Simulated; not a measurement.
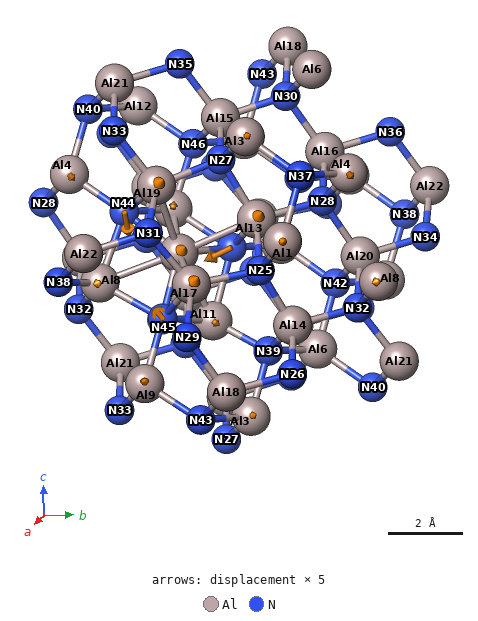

This is a relaxation of a defect cell of composition Al₂₅N₂₄ (cell charge +1). The starting structure is drawn; orange arrows show the displacements, magnified 5 times.

The picture is a ball-and-stick view of the atoms within 5.8 Å of the atom that moves most (axes of the cell of the calculation (origin shifted)), seen slightly off an axis.

Case: Al interstitial, charge +1, atoms relaxed at the host's cell.

Level of theory: DFT PBE, scalar-relativistic, plane waves, PAW. Settings: plane-wave cutoff 420 eV; k-point mesh 2 × 2 × 2; occupations gaussian; smearing width 0.01 eV; mesh shifted by (0.5, 0.5, 0.5); no spin polarisation; atoms relaxed in a fixed cell; force threshold 0.025 eV/Å; at most 45 steps.

Q: What did the optimiser do to the structure, and how much energy did it gain?

A: The largest moves, 0.19 Å, are those of N atoms. Largest moves by element: N 0.19 Å, Al 0.10 Å. The lattice vectors keep their values. Some distances before and after: Al–N 2.088 → 2.326 Å, Al–Al 2.312 → 2.400 Å, Al–N 2.069 → 1.992 Å, Al–N 1.899 → 1.861 Å. Among the angles between lasting bonds that change: Al–N–Al 109.4° → 120.3°, Al–N–Al 111.3° → 103.9°, Al–N–Al 71.1° → 77.0°. The energy falls by 0.963 eV per cell of the calculation in 5 accepted moves (7 points after the start). The largest force component goes from 2.4 to 0.012 eV/Å. The line search rejected the trial step at point 3 of the run, counted from 0. 1 step only repeated the SCF at the same geometry. The run took 27 s on 4 threads of Intel(R) Xeon(R) 6975P-C (Granite Rapids), with other jobs on the host, peak memory 1.1 GiB.

Limits of the set-up: the periodic images lie only 8.0 Å apart, so the values are limited by the cell's size; the cell is charged, on a uniform background, and energies carry no finite-size correction.
